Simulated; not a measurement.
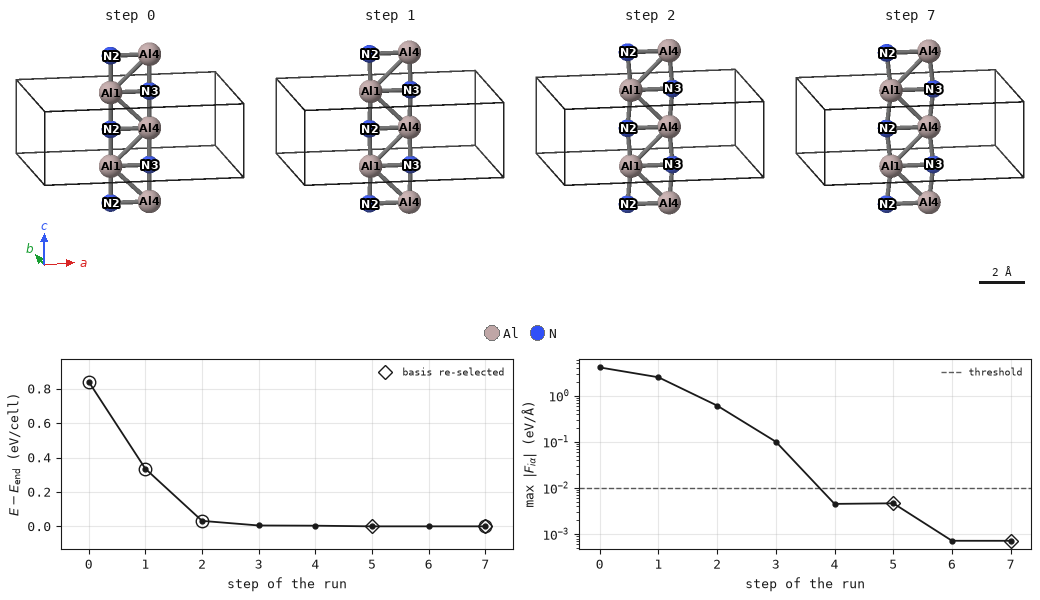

Frames of a relaxation of a wire of composition AlN, marked on the history of the run. A ball-and-stick model of the cell of the calculation, with the vacuum cut short, seen slightly off an axis.

Case: ladder chain of atoms.

Level of theory: DFT PBEsol, scalar-relativistic, plane waves, PAW. Settings: plane-wave cutoff 420 eV; k-point mesh 1 × 1 × 19; occupations gaussian; smearing width 0.05 eV; collinear spin; cell relaxed at fixed a, b, alpha, beta, gamma; force threshold 0.01 eV/Å; at most 45 steps.

Describe the path.

Over 5 accepted moves (7 points after the start) the energy falls by 0.840 eV per cell of the calculation. Largest force component: 4.1 eV/Å at the start, 0.00072 eV/Å at the end. At 2 points the geometry stayed and the basis and grid were re-selected for the new cell (energy shift of 3.8 meV per cell of the calculation at most each time). The largest moves relative to the structure's centre, 0.18 Å, are those of N2 and N3. Largest moves by element: N 0.18 Å, Al 0.02 Å. Along the periodic axis the drawn cell goes c 3.412 → 3.505 Å (+2.7 %). Some distances before and after: Al1–N3 1.791 → 1.951 Å, Al1–N2 1.706 → 1.764 Å. Bond angles that change, for instance: N2–Al1–N2 180.0° → 166.9°, Al4–N3–Al4 180.0° → 166.9°, N2–Al1–Al4 133.6° → 141.6°. The program noted that the starting moments weren't kept. Energy changes below include the shifts from bases selected anew. From step 0 to 1: N atoms move most (0.05 Å), energy −0.505 eV per cell of the calculation. From step 1 to 2: N atoms move most (0.09 Å), energy −0.302 eV per cell of the calculation. From step 2 to 7: N atoms move most (0.04 Å), energy −31.8 meV per cell of the calculation.

Timing: the PBEsol cell relaxation behind this (4 atoms in its input) took 3.2 min (wall time) on 2 threads of Intel Xeon at 2.5 GHz (Skylake/Cascade Lake), with a peak memory of 0.6 GiB. The command was `dft run input.yaml --threads 2 --pin off --max-ram 5120MiB --backend cpu --events-out ev --progress --plain --runs-dir out`. The host was shared, and the program was a development build.
